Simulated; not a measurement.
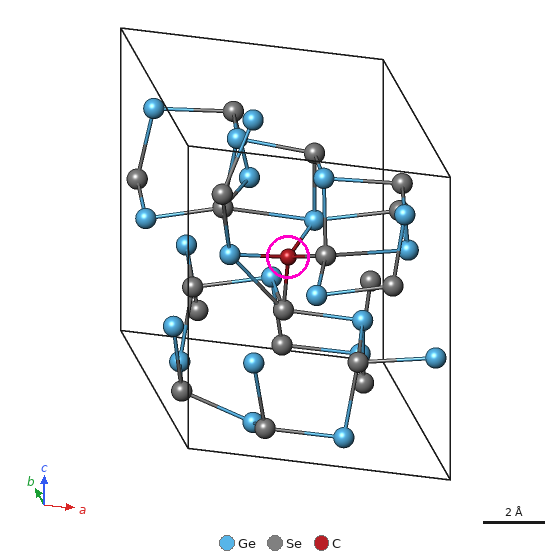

A ball-and-stick rendering, viewed from a general direction. The frame is the supercell; atoms at its boundary are shown with their periodic copies. The host is GeSe, in a cell of 32 sites, and the cell is neutral. A ring marks the defect's site.

What kind of defect was put in?

An interstitial carbon atom. It is bonded to two Ge and two Se in a distorted tetrahedral arrangement (about 2.0 to 2.1 Å to Ge, 1.9 to 2.0 Å to Se).

The atoms were relaxed in the host's cell with the program, DFT PBE, scalar-relativistic, plane waves, PAW.

Cost: the PBE relaxation behind this (33 atoms in its input) needed 17 min (wall time) on 4 threads of Arm Neoverse V2, with a peak memory of 4.2 GiB. The machine was shared, so the time is rough. The program was a development build.
